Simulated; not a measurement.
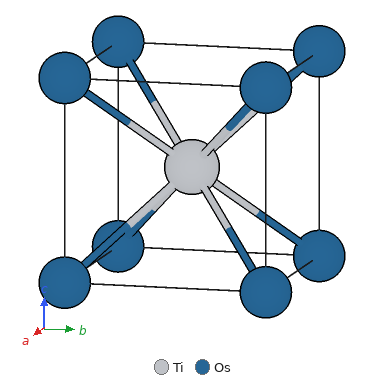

System: TiOs, space group Pm-3m (No. 221). The picture shows the cell.

Structure:
```
CELL_PARAMETERS angstrom
3.08000 0.00000 0.00000
0.00000 3.08000 0.00000
0.00000 0.00000 3.08000
ATOMIC_POSITIONS crystal
Ti 0.50000 0.50000 0.50000
Os 0.00000 0.00000 0.00000
```

Calculation: all atoms of one element of a crystal moved along a line, all else fixed, by plane-wave density functional theory with PAW datasets, free energies less that of the undisturbed cell, pressure positive in compression; scalar-relativistic. Level: PBEsol, no spin polarisation.

wave cutoff 420 eV; k mesh 6×6×6; occupations Gaussian; smearing width 0.15 eV; k shift (0, 0, 0) (mesh steps); start as given; moved element Ti; direction (−0.5774, −0.5774, −0.5774) (Cartesian unit vector).

The points at displacement −0.375, −0.125, 0.25 and 0.5 follow from computed ones by symmetry.

Describe the result: the energy change, force along the direction (sum over moved atoms) and pressure against displacement. The displacement takes the values −0.5000, −0.3750, −0.2500, −0.1250, 0.0000, 0.0625, 0.1250, 0.1875, 0.2500, 0.3125, 0.3750, 0.4375, 0.5000 Å.

The energy rises on both sides of the starting structure, which is therefore the lowest of these points. The energy change is 1.14 eV/cell at displacement −0.5000 Å and 1.14 eV/cell at 0.5000 Å; the lowest computed point is at displacement 0.0000 Å (0.00 eV/cell). The force along the direction (sum over moved atoms) falls from 5.8 eV/Å at displacement −0.5000 Å to −5.8 eV/Å at 0.5000 Å, and changes sign near 0.00 Å. The pressure goes from 18.7 GPa at displacement −0.5000 Å to 18.7 GPa at 0.5000 Å, not monotonically, with a low of −4.6 GPa at 0.0000 Å, and changes sign near −0.23 Å and 0.23 Å.

```json
{"displacement (Å)": "-0.5000", "energy change (eV/cell)": "1.14", "force along the direction (sum over moved atoms) (eV/Å)": "5.8", "pressure (GPa)": "18.7"}
{"displacement (Å)": "-0.3750", "energy change (eV/cell)": "0.58", "force along the direction (sum over moved atoms) (eV/Å)": "3.5", "pressure (GPa)": "8.0"}
{"displacement (Å)": "-0.2500", "energy change (eV/cell)": "0.23", "force along the direction (sum over moved atoms) (eV/Å)": "2.1", "pressure (GPa)": "0.7"}
{"displacement (Å)": "-0.1250", "energy change (eV/cell)": "0.05", "force along the direction (sum over moved atoms) (eV/Å)": "0.9", "pressure (GPa)": "-3.3"}
{"displacement (Å)": "0.0000", "energy change (eV/cell)": "0.00", "force along the direction (sum over moved atoms) (eV/Å)": "0.0", "pressure (GPa)": "-4.6"}
{"displacement (Å)": "0.0625", "energy change (eV/cell)": "0.01", "force along the direction (sum over moved atoms) (eV/Å)": "-0.4", "pressure (GPa)": "-4.3"}
{"displacement (Å)": "0.1250", "energy change (eV/cell)": "0.05", "force along the direction (sum over moved atoms) (eV/Å)": "-0.9", "pressure (GPa)": "-3.3"}
{"displacement (Å)": "0.1875", "energy change (eV/cell)": "0.12", "force along the direction (sum over moved atoms) (eV/Å)": "-1.4", "pressure (GPa)": "-1.7"}
{"displacement (Å)": "0.2500", "energy change (eV/cell)": "0.23", "force along the direction (sum over moved atoms) (eV/Å)": "-2.1", "pressure (GPa)": "0.7"}
{"displacement (Å)": "0.3125", "energy change (eV/cell)": "0.38", "force along the direction (sum over moved atoms) (eV/Å)": "-2.7", "pressure (GPa)": "3.9"}
{"displacement (Å)": "0.3750", "energy change (eV/cell)": "0.58", "force along the direction (sum over moved atoms) (eV/Å)": "-3.5", "pressure (GPa)": "8.0"}
{"displacement (Å)": "0.4375", "energy change (eV/cell)": "0.82", "force along the direction (sum over moved atoms) (eV/Å)": "-4.5", "pressure (GPa)": "12.9"}
{"displacement (Å)": "0.5000", "energy change (eV/cell)": "1.14", "force along the direction (sum over moved atoms) (eV/Å)": "-5.8", "pressure (GPa)": "18.7"}
```

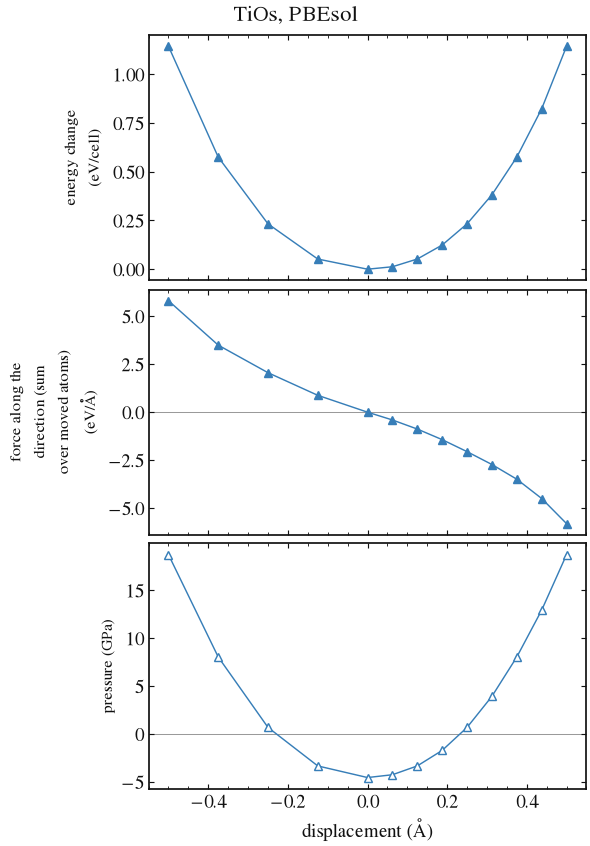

Limits of the calculation: coarse k mesh; reference crystal is not relaxed.

Time and hardware: 9 of the runs behind this (PBEsol single point; inputs of 2 atoms) took 1.7 to 3.2 s of wall time each (median 3.1 s), on one thread of Arm Neoverse N1. Launch command: `dft run input.yaml --threads 1 --pin off --max-ram 1536MiB --backend cpu --events-out ev --progress --plain --runs-dir out`. The hosts were shared, so the times are rough. The program was a development build.
